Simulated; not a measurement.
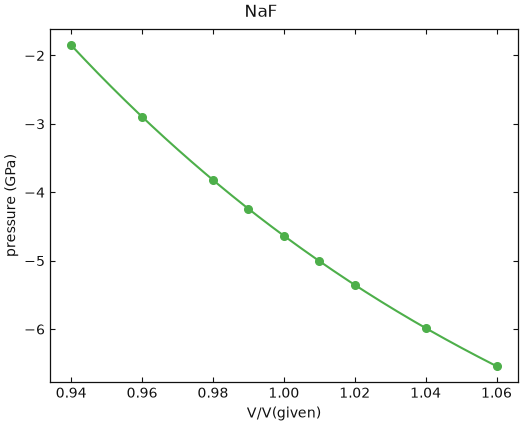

Method: periodic Kohn-Sham DFT of a crystal at fixed atoms, scaled to the stated factor times the given cell; pressure positive in compression. Level: LDA.

- method: frozen-core PAW
- relativity: scalar
- k mesh: 10×10×10
- occupations: Fermi–Dirac
- smearing width: 0.02 eV
- wave cutoff: 420 eV
- PAW set: soft_2

Cell as given: a = 3.286 Å, b = 3.286 Å, c = 3.286 Å, α = 60.00°, β = 60.00°, γ = 60.00°; 2 atoms.

Caption: Pressure against V/V(given) for NaF, space group Fm-3m (No. 225).

V(given) is 12.54 Å³/atom.

The pressure falls from −1.850 GPa at V/V(given) 0.94 to −6.541 GPa at 1.06.

Keep in mind: PAW files made with PBE; the volumes run don't bracket the minimum of the energy, so any equilibrium value is extrapolated.

One of the inputs:
```
crystal:
  lattice:
    - [0.0, 2.3233, 2.3233]
    - [2.3233, 0.0, 2.3233]
    - [2.3233, 2.3233, 0.0]
  atoms:
    - { symbol: Na, position: [0.0, 0.0, 0.0] }
    - { symbol: F, position: [0.5, 0.5, 0.5] }
kpoints:
  mp_grid: { grid: [10, 10, 10] }
  band_path:
    path:
      - [0.0, 0.0, 0.0]
      - [0.5, 0.0, 0.5]
      - [0.625, 0.25, 0.625]
      - [0.375, 0.375, 0.75]
      - [0.0, 0.0, 0.0]
      - [0.5, 0.5, 0.5]
      - [0.5, 0.25, 0.75]
      - [0.5, 0.0, 0.5]
    npoints: 14
scf:
  occupations: { method: fermi_dirac, width: 0.02 }
hamiltonian:
  xc: lda
  pseudopotentials: { kind: paw }
output:
  forces: true
  stress: true
  eigenvalues: true
  efg: { contact_densities: true }
  populations: true
  bader: true
  dos: { projected: true, de: 0.2, e_range: [-14, 8] }
  write_density: true
  write_potential: true
  elf: true
  volumetric_format: npy
```

Launched with:
```bash
dft run input.yaml --threads 1 --pin off --max-ram 3072MiB --backend cpu --events-out ev --progress --plain --runs-dir out
```

Cost: 9 timed runs behind this (inputs of 2 atoms) took 1.3 to 8.8 s of wall time each (median 1.3 s), on one thread of Intel Xeon Platinum 8488C (Sapphire Rapids). The hosts were shared with other jobs. The program was a development build.
